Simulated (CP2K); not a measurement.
System: CaO (space group Fm-3m).

How it was computed, with CP2K 2026.2: DFT in Gaussian orbitals with a plane-wave density, no spin polarisation; energies at scaled volumes of the given cell, shape and fractions fixed, counted from the fit's minimum, third-order Birch-Murnaghan fit. All runs: no spin polarisation.

k mesh 10×10×10; occupations Fermi–Dirac; density cutoff 8163 eV.

Settings that differ: PBEsol: potentials GTH-PBE-with-UZH-TZVP-basis, smearing width 0.05 eV; LDA: potentials GTH-PADE-with-UZH-TZVP-basis, smearing width 0.1 eV.

What does the calculation give for the pressure against volume, with one curve for each functional? The cases: PBEsol; LDA.

The fitted equilibrium volumes, smallest first, are LDA 13.140, PBEsol 13.728 Å³/atom. The fitted bulk moduli, smallest first, are PBEsol 113.1, LDA 127.0 GPa. For PBEsol, the pressure falls from 6.38 GPa at volume 13.05 Å³/atom to −6.75 GPa at 14.72 Å³/atom, and changes sign near 13.73 Å³/atom. For LDA, the pressure falls from 0.86 GPa at volume 13.05 Å³/atom to −11.20 GPa at 14.72 Å³/atom, and changes sign near 13.14 Å³/atom.

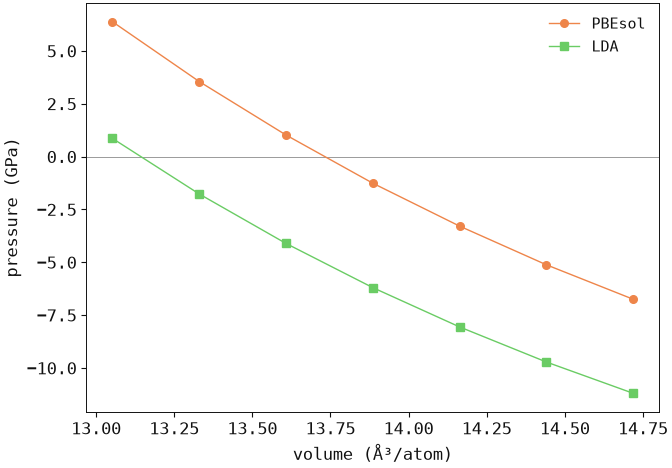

Wall times with 2 atoms in the input: LDA equation of state, 3.8 min; PBEsol equation of state, 4.3 min. They ran on 2 threads of Arm Neoverse V1. Each time covers all that its run computed. The hosts were shared with other jobs.
